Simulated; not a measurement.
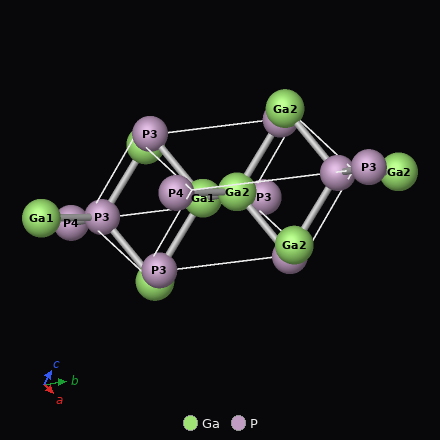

The system is GaP (R-3m, No. 166; 4 atoms in the cell); the picture shows the reference structure. The energy is mapped over two homogeneous strains (x along [1 0 0], y along [1 2 0], z along [0 0 1] of the conventional cell). First axis: strain +e along x and -e along y. Second axis: strain +e along z and -e/2 along x and y. Nothing is relaxed (fractional coordinates fixed). The scan uses a 7 × 7 grid. Points are written as (first, second). Energies: meV/atom, counted from the lowest grid point. The band gap closes in part of the range. The calculation used DFT LDA, scalar-relativistic, plane waves, PAW. Settings: cutoff 420 eV, k-mesh 9×9×9, gaussian smearing 0.05 eV, no spin polarisation.

Its coordinates:

```xyz
4
Lattice="1.8973 1.0954 6.3005 -1.8973 1.0954 6.3005 0.0000 -2.1908 6.3005" Properties=species:S:1:pos:R:3 pbc="T T T"
Ga    0.0000    0.0000    8.2406
Ga    0.0000    0.0000   10.6608
P     0.0000    0.0000    1.0969
P     0.0000    0.0000   17.8045
```

Range: strain +e along x and -e along y from −7.00 to 7.00 %; strain +e along z and -e/2 along x and y from −15 to 15 %.

What landscape does the calculation give?

Answer. The lowest grid point is at (0.00 %, 0 %). No other kind of well shows on this grid. The highest grid point, (7.00 %, −15 %), lies 652 meV/atom above the lowest. Round the minimum the contours are nearly round: the two directions are equally stiff and uncoupled.

```
second ↓, first →  −7.00  −4.67  −2.33  0.00  2.33  4.67  7.00
               15    462    395    351   337   351   397   474
               10    285    221    181   168   181   223   292
                5    152     93     57    46    57    93   154
                0     89     39     10     0    10    40    91
               −5    126     86     62    54    62    87   129
              −10    297    266    247   241   247   267   301
              −15    648    626    613   608   613   627   652
```

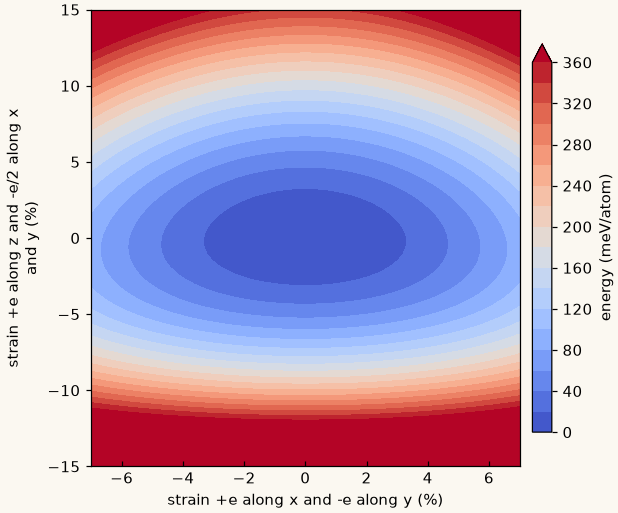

Drawn: filled contours, one colour for all values above the top of the scale. Between grid points the surface is interpolated.

The whole map (49 points run) took 15 min on 1 thread of Intel(R) Xeon(R) Platinum 8259CL CPU @ 2.50GHz (Skylake/Cascade Lake), on a shared host.

PAW datasets: the set soft_1.
